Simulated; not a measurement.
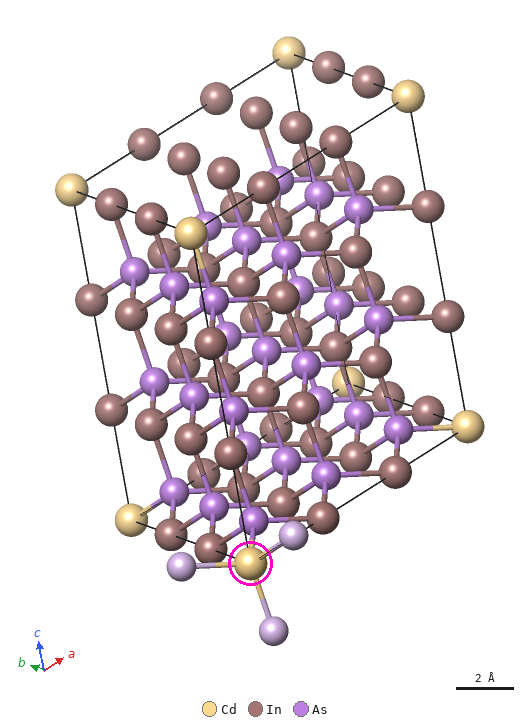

The figure gives a ball-and-stick picture of the atoms, viewed slightly off an axis. The lines enclose the simulation cell; boundary atoms appear with their images. The neighbours of the ringed atom that lie outside the box are added in fainter colours.

The composition is CdIn₂₆As₂₇.

What is the coordination of In?

Each In has four As in a tetrahedral arrangement at about 2.6 Å.

Describe the circled atom and its bonds.

It is the only cadmium atom in the cell, bonded to four As in a tetrahedral arrangement at about 2.6 Å.

What is the topology of the bonding, in broad terms?

The bonds build a three-dimensional framework.

Provenance: a structure as deposited in the Crystallography Open Database, repeated into a supercell with a point defect put in. Earlier steps of the study may have refined or changed the cell and positions. A calculation with the program used it as input.

At this level of theory the cell isn't at rest (compressed, at 4 GPa), so its distances can differ from those at equilibrium, the more so the softer the solid.

A run of the calculation behind this (54 atoms in its input) took 86 s of wall time on 4 threads of Arm Neoverse V2, with a peak memory of 6.4 GiB. The command was `dft run input.yaml --threads 4 --pin off --max-ram 8192MiB --backend cpu --events-out ev --progress --plain --runs-dir out`. The host was shared, so the time is rough. The program was a development build.
